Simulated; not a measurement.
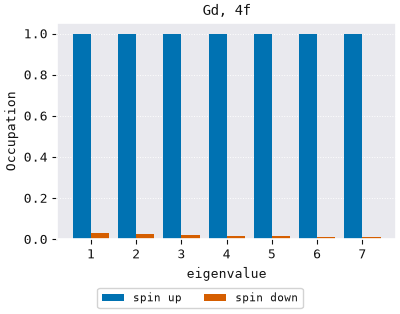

Eigenvalues of the local occupation matrix of the f shell (Löwdin-orthogonalised atomic projectors).

System: Gd₂InNi₂, space group Cmmm, 5 atoms in the cell.

```
Gd In Ni
1.0
     1.94356   -7.14344    0.00000
     1.94356    7.14344    0.00000
     0.00000    0.00000    3.77514
Gd In Ni
2 1 2
Cartesian
  1.9436 1.9576 1.8876
  1.9436 -1.9576 1.8876
  0.0000 0.0000 0.0000
  1.9436 4.2816 0.0000
  1.9436 -4.2816 0.0000
```

Method: DFT PBE, scalar-relativistic, plane waves, PAW, spin-polarised, 6×6×6 k mesh, 420 eV cutoff, Gaussian smearing of 0.1 eV.

Q: How many states of the shell are filled, counting eigenvalues over 0.6?

A: Counting eigenvalues over 0.6 as filled, Gd has 7 filled f states (f⁷), 7 up and 0 down; the eigenvalues sum to 7.1. The small eigenvalues come from mixing with neighbours' orbitals.

The run may have settled in a state above the lowest, so this need not be the ground state. The k mesh is coarse for this system. Spin-orbit coupling is left out, which matters for Gd. Open shells can settle in several states, and this one need not be the lowest.

Time and hardware: the PBE single point behind this (5 atoms in its input) took 5.4 s of wall time on 8 threads of Intel Xeon 6975P-C (Granite Rapids), with a peak memory of 1 GiB. The host was shared with other jobs. The program was a development build.
